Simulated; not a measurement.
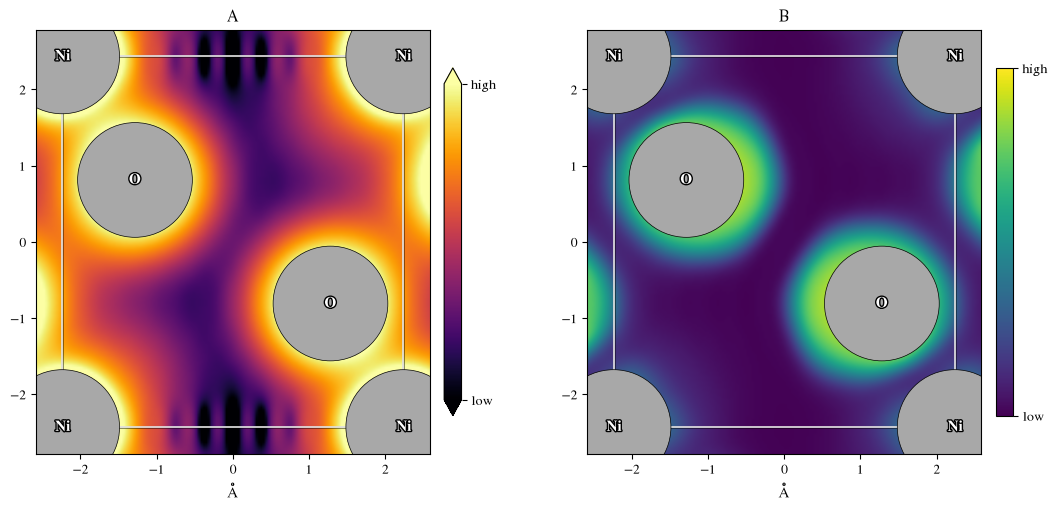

NiO$_{2}$: 2 fields on the (110) plane of the conventional cell, with unlabelled colour scales. Grey discs cover the atomic cores.

Space group P-3m1; a structure from a database of computed crystals, not necessarily the ambient phase; computed without spin polarisation; Hubbard U of 6.2 eV on Ni d only.

Method: DFT PBE+U+D3(BJ), scalar-relativistic, plane waves, PAW.

The panels show electron localisation function and valence pseudo-density in some order. Assign them.

Answer. Panel A: valence pseudo-density. Panel B: electron localisation function. From the grid: Ni–O (1.88 Å): ρ at the midpoint is about 0.8 e/Å³; the ELF peaks at about 0.85 in the valence shell of O, 0.6 Å from its nucleus, and is about 0.30 at the midpoint.

Time and hardware: the PBE+U+D3(BJ) cell relaxation behind this (3 atoms in its input) took 33 s of wall time on one thread of Intel Xeon Platinum 8488C (Sapphire Rapids). The host was shared, so the time is rough. The program was a development build.
